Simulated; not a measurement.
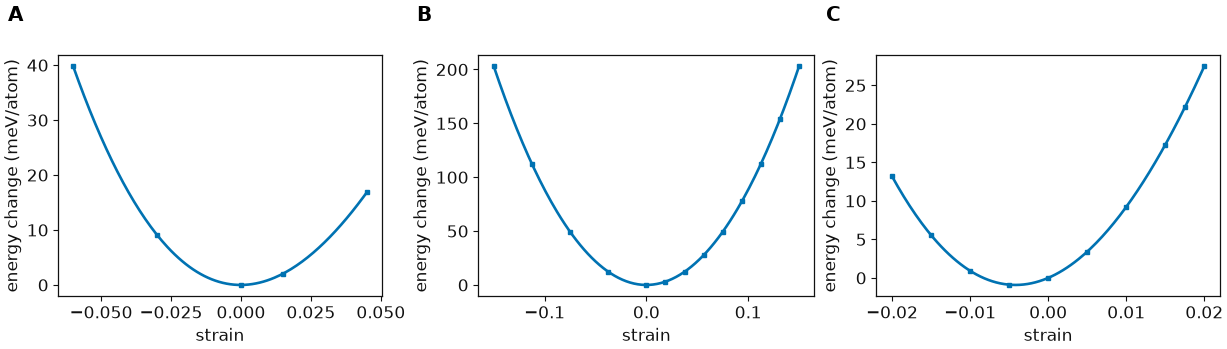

Each panel shows the energy change against strain for one of these solids: AlGa₃N₄, P-43m (No. 215), 11.1 Å³/atom, strain pattern [1, -1, 0, 0, 0, 0]; HfN, Fm-3m (No. 225), 11.5 Å³/atom, strain pattern [1, 1, 0, 0, 0, 0]; SnSe₂, P-3m1 (No. 164), 25.9 Å³/atom, strain pattern [1, 0, 0, 0, 0, 0].

Calculation: homogeneous strain of a crystal along one Voigt pattern with engineering shear, fractional coordinates fixed, by plane-wave density functional theory with PAW datasets, free energies less that of the undisturbed cell, pressure positive in compression; scalar-relativistic. Level: PBEsol, no spin polarisation.

> Match the panels to the solids.

A is SnSe₂ (energy change from 0.00 meV/atom to 39.82 meV/atom); B is AlGa₃N₄ (energy change from 0 meV/atom to 203 meV/atom); C is HfN (energy change from −0.88 meV/atom to 27.49 meV/atom).

For HfN, limits of the calculation: no spin polarisation, a magnetic state may lie lower; reference crystal is not relaxed.

Time and hardware: 24 of the runs behind this (PBEsol single point; inputs of 2 to 8 atoms) took 2.9 to 37 s of wall time each (median 20 s), on 1 to 2 threads of various Arm Neoverse and Intel Xeon processors. The hosts were shared with other jobs. The program was a development build.
